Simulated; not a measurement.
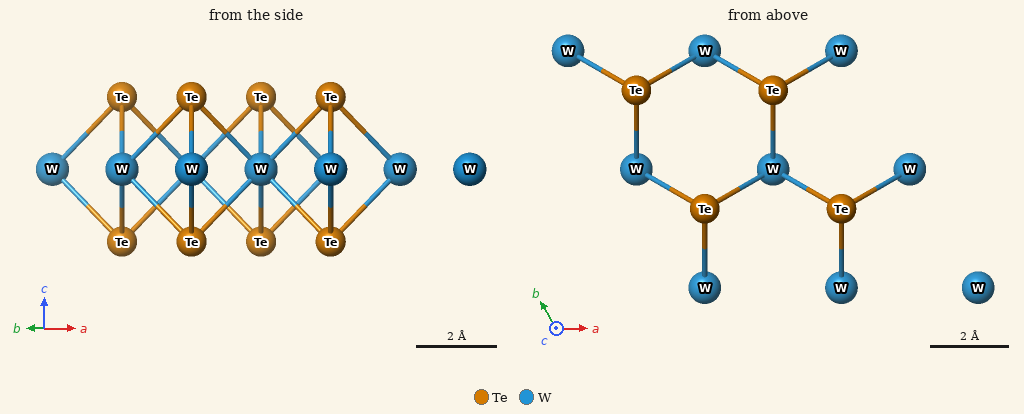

A ball-and-stick picture of a periodic sheet, seen from the side and from above. The surface normal points up in side views; the vacuum is left out. 2×2 cells are drawn in the plane, with atoms at the edges repeated.

The cell holds 2 Te, 1 W.

Question: Are the two faces alike, and what ends them?

Answer: The top face ends in Te, the bottom face in Te. The two faces are alike.

Question: What is the distance from the lowest to the highest atom?

Answer: About 3.6 Å from the lowest to the highest atom.

Question: What is the stacking of atomic planes, top to bottom?

Answer: Three planes: Te / W / Te.

Question: How are the atoms coordinated and connected?

Answer: Around each Te lie three W in a trigonal pyramidal arrangement at about 2.7 Å. About every W there are six Te in a trigonal prismatic arrangement at about 2.7 Å. Not all metal-metal contacts are counted. The bonds build Te2W layers parallel to the surface.

The structure was taken from a structure listed in the Materials Project. It was relaxed at fixed volume with DFT PBE+D3(BJ), scalar-relativistic, plane waves, PAW.

Timing: the PBE+D3(BJ) fixed-volume relaxation behind this (3 atoms in its input) needed 75 s of wall time on one thread of Intel Xeon Platinum 8375C (Ice Lake). Launch command: `dft run input.yaml --threads 1 --pin off --max-ram 2560MiB --backend cpu --events-out ev --progress --plain --runs-dir out`. The host was shared, so the time is rough. The program was a development build.
